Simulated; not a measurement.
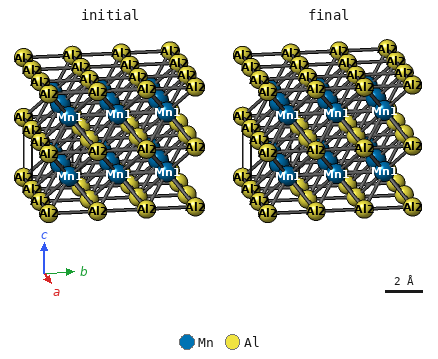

The structure of solid MnAl (set up in Pmmm) before (left) and after (right) a relaxation, at one scale.

A ball-and-stick model of the cell of the calculation, repeated 3 × 3 × 2 with one cell outlined, seen slightly off an axis.

Case: uniaxial strain along a of -3.0 %; b, c and atoms relaxed.

The calculation used DFT PBEsol, scalar-relativistic, plane waves, PAW.

The input:
```yaml
crystal:
  lattice:
    - [2.6511374274, 0.0, 0.0]
    - [0.0, 2.7536298537, 0.0]
    - [0.0, 0.0, 3.4341766565]
  atoms:
    - { symbol: Mn, position: [0.5, 0.5, 0.5], spin: 2.43 }
    - { symbol: Al, position: [0.0, 0.0, 0.0] }
basis:
  ecutwfc: 420
kpoints:
  mp_grid: { grid: [16, 16, 12] }
hamiltonian:
  xc: pbesol
scf:
  occupations: { method: gaussian, width: 0.1 }
output:
  forces: true
  stress: true
  eigenvalues: true
  populations: true
magnetization:
  spin_polarized: true
relax:
  adjacent_minimum: "off"
  f_tol: 0.008
  max_steps: 40
  cell: { stress_tol: 0.05, fix: [a, angles] }
```

> Summarise the run.

The run was cut off at its time limit before it had confirmed the relaxation, so the last structure need not be the relaxed one. No atom moves by more than 0.005 Å relative to the cell. The volume changes by +0.6 %, with a unchanged at 2.651 Å, b 2.754 → 2.720 Å (−1.2 %), c 3.434 → 3.497 Å (+1.8 %). Near-neighbour distances that change, for instance: Al2–Al2 2.754 → 2.720 Å, Mn1–Mn1 2.754 → 2.720 Å, Mn1–Al2 2.569 → 2.581 Å. The space group stays Pmmm (No. 47). The energy falls by 3.7 meV per cell of the calculation in 4 geometry steps. All forces vanish by symmetry, so only the cell relaxes. The pressure goes from 2.98 to 2.44 GPa.

Time and hardware: the PBEsol cell relaxation behind this (2 atoms in its input) was stopped at its time limit after 2 min of wall time on one thread (processor not recorded). The program was a development build.
